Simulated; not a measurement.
The structure in question:

```
CELL_PARAMETERS angstrom
2.43770 1.40705 0.00000
-2.43770 1.40705 0.00000
0.05343 0.00000 13.57592
ATOMIC_POSITIONS crystal
O 0.66100 0.33900 0.07700
O 0.00567 0.99433 0.25633
O 0.32767 0.67233 0.41033
Ni 0.00000 0.00000 0.00000
Ni 0.66667 0.33333 0.33333
O 0.67233 0.32767 0.58967
Ni 0.33333 0.66667 0.66667
O 0.99433 0.00567 0.74367
O 0.33900 0.66100 0.92300
```

Question: What crystal do these data define?

Answer: It has the composition NiO$_{2}$. Strictly the space group is C2/m (No. 12, within 0.01 Å). It is a distorted form of a rhombohedral (trigonal R) structure, space group R-3m (No. 166) within 0.25 Å: cadmium chloride (CdCl₂) type. With Z = 3, the cell contains 3 Ni, 6 O. About every O there are three Ni in a trigonal pyramidal arrangement at 1.92 to 1.95 Å. Each Ni has six O in an octahedral arrangement at 1.92 to 1.95 Å. The bonds build NiO2 layers parallel to (001).

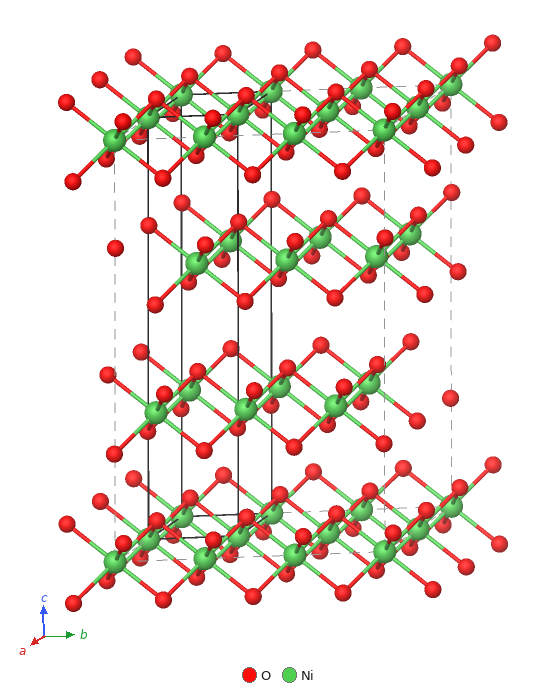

The crystal in a ball-and-stick representation, seen slightly off an axis. A block of 2×3×1 cells is shown, with one drawn cell (a repeat of the simulation cell) in solid outline. Some neighbours outside the box are added. Colours: nickel green, oxygen red.

Starting structure: a structure as deposited in the Crystallography Open Database. Earlier steps of the study may have refined or changed the cell and positions. The program was used for an electronic-structure calculation on it.

At this level of theory the cell isn't at rest (stretched, at -18 GPa and force components up to 2.2 eV/Å), so its distances can differ from those at equilibrium, the more so the softer the solid.

The run behind this (3 atoms in its input) took 71 s (wall time) on 2 threads of Arm Neoverse V1, with a peak memory of 0.67 GiB. Launch command: `dft run input.yaml --threads 2 --pin off --max-ram 6144MiB --backend cpu --events-out ev --progress --plain --runs-dir out`. The host was shared with other jobs. The program was a development build.
